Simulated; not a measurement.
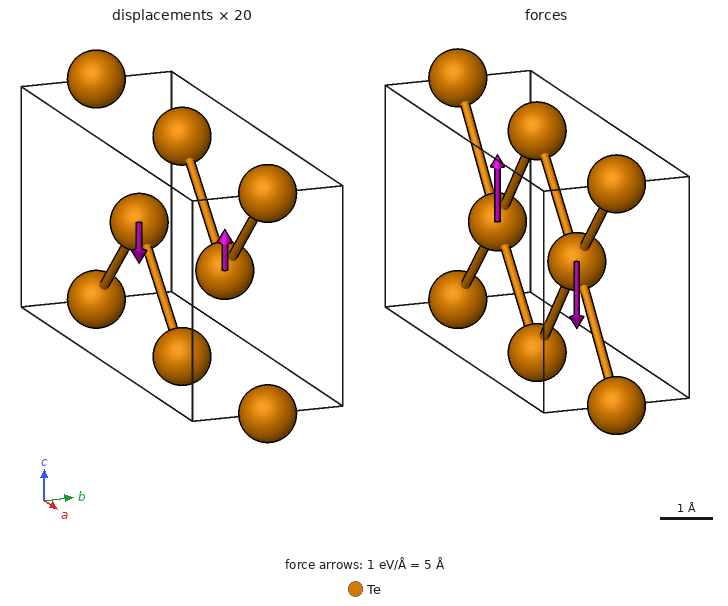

Left: a symmetric starting cell of Te, with purple arrows for the displacements applied to it (without the part that the change of the cell carries along). Right: the displaced structure with the computed forces. Besides, the cell is strained by +0.6 % along c, −3.4 % along b, −7.4 % along a (volume −9.9 %). The picture is a ball-and-stick view of the cell of the calculation, seen slightly off an axis.

The calculation used an electronic-structure code, DFT PBE, scalar-relativistic, plane waves, PAW. (plane-wave cutoff 420 eV; k-point mesh 6 × 14 × 10; occupations gaussian; smearing width 0.1 eV; no spin polarisation)

Question: How do the forces relate to the distortion?

Answer: Atoms are displaced by 0.04 Å relative to the cell. No relaxation follows. The starting cell wasn't computed here and needn't be at equilibrium, so the pressure needn't be due to the change alone. Some distances before and after: Te–Te 3.147 → 2.999 to 3.046 Å, Te–Te 3.269 → 3.195 Å. The space group stays Pmma (No. 51). The pressure is 8.1 GPa (not all of it need come from the change, since the unchanged cell can be under pressure at this level too). The principal stresses (compression positive) are 9.2 GPa along b, 7.7 GPa along a, 7.5 GPa along c. The largest forces, 0.28 eV/Å, act on 2 Te atoms of the calculation's cell. The forces point straight back along the displacements (cosine −1.00).

The PBE single point behind this (4 atoms in its input) took 43 s of wall time on one thread (processor not recorded). The command was `dft run input.yaml --threads 1 --pin off --max-ram 1331MiB --backend cpu --events-out ev --progress --plain --runs-dir out`. The program was a development build.
